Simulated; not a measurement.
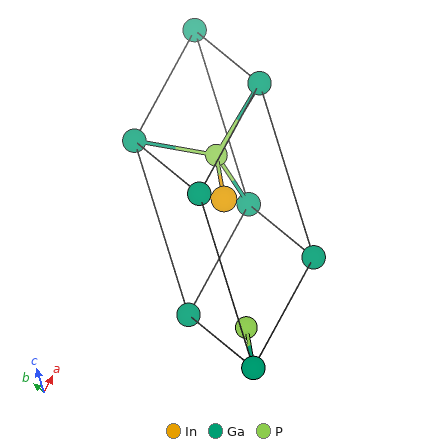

System: InGaP₂, space group R3m (No. 160). The picture shows the cell.

Structure:
```
CELL_PARAMETERS angstrom
2.02737 1.17050 6.63434
-2.02737 1.17050 6.63434
0.00000 -2.34101 6.63434
ATOMIC_POSITIONS crystal
In 0.50025 0.50025 0.50025
Ga 0.00022 0.00022 0.00022
P 0.11958 0.11958 0.11958
P 0.62996 0.62996 0.62996
```

How it was computed, with an electronic-structure code: all atoms of one element of a crystal moved along a line, all else fixed, by plane-wave density functional theory with PAW datasets, free energies less that of the undisturbed cell; scalar-relativistic. Level: r2SCAN, no spin polarisation.

- wave cutoff: 500 eV
- k mesh: 12×12×12
- occupations: Gaussian
- smearing width: 0.05 eV
- k shift: (0, 0, 0) (mesh steps)
- start: as given
- moved element: P
- direction: (0, 0, −1) (Cartesian unit vector)

What does the calculation give for the energy change and force along the direction (sum over moved atoms) against displacement? The displacement takes the values −0.300, −0.225, −0.150, 0.000, 0.075, 0.225, 0.300 Å.

The energy rises on both sides of the starting structure, which is therefore the lowest of these points. The energy change is 0.55 eV/cell at displacement −0.300 Å and 1.05 eV/cell at 0.300 Å; the lowest computed point is at displacement 0.000 Å (0.00 eV/cell), in a single well. The force along the direction (sum over moved atoms) falls from 2.9 eV/Å at displacement −0.300 Å to −8.3 eV/Å at 0.300 Å, and changes sign near 0.00 Å. The harmonic force constant k (E = k x²/2 near the start) is 17 eV/Å².

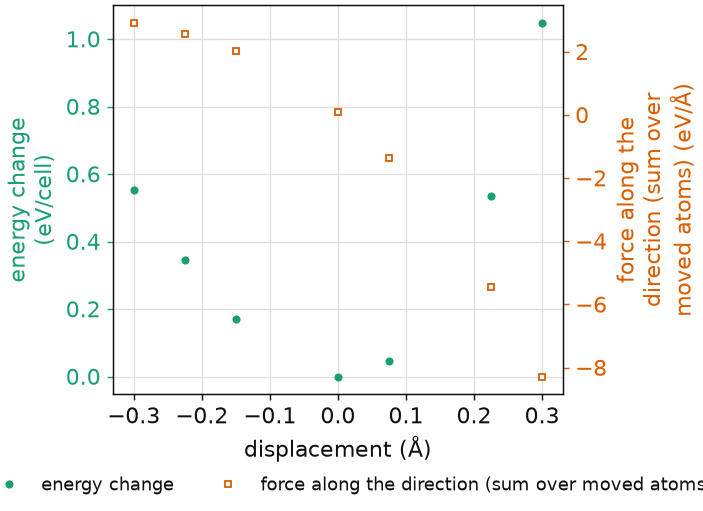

Limits of the calculation: reference crystal is not relaxed.

Time and hardware: 7 of the runs behind this (r2SCAN single point; inputs of 4 atoms) needed 93 to 95 s of wall time each (median 94 s), on one thread of Arm Neoverse V2. Launch command: `dft run input.yaml --threads 1 --pin off --max-ram 2560MiB --backend cpu --events-out ev --progress --plain --runs-dir out`. The hosts were shared, so the times are rough. The program was a development build.
